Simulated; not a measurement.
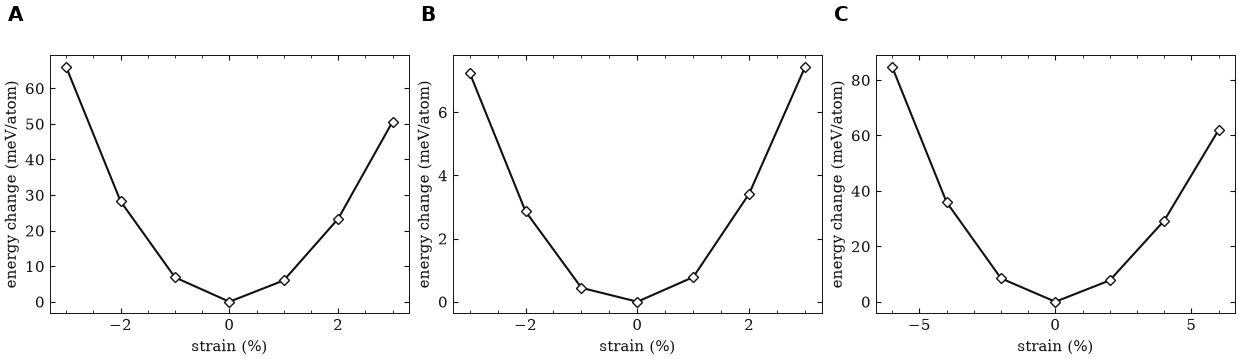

Each panel shows the energy change against strain for one of these solids: Be₂Ag, Fd-3m (No. 227), 10.8 Å³/atom, strain kind biaxial ab; LiPb, Pm-3m (No. 221), 22.3 Å³/atom, strain kind biaxial ab; TePd, P6_3/mmc (No. 194), 21.7 Å³/atom, strain kind isotropic.

Calculation: energy, stress and cell of a relaxed crystal along a series of strains, atoms and what the cell freedom names relaxed within the symmetry; stress is positive in compression; plane waves with PAW datasets, Γ-centred k mesh; energies extrapolated to zero smearing. Level: r2SCAN, no spin polarisation.

Question: Which panel belongs to which solid?

Answer: A is TePd (energy change from 0.00 meV/atom to 65.99 meV/atom); B is LiPb (energy change from 0.00 meV/atom to 7.43 meV/atom); C is Be₂Ag (energy change from 0.00 meV/atom to 84.69 meV/atom).

For LiPb, limits of the calculation: given cell holds a small stress on this mesh.

Wall time of the runs with 2 to 6 atoms in the input: r2SCAN single point (9 runs), 11 to 50 s each; r2SCAN cell relaxation (12 runs), 31 s to 2.2 min each. They ran on one thread of various AMD EPYC and Arm Neoverse processors. Each time covers all that its run computed. The hosts were shared, and the program was a development build.
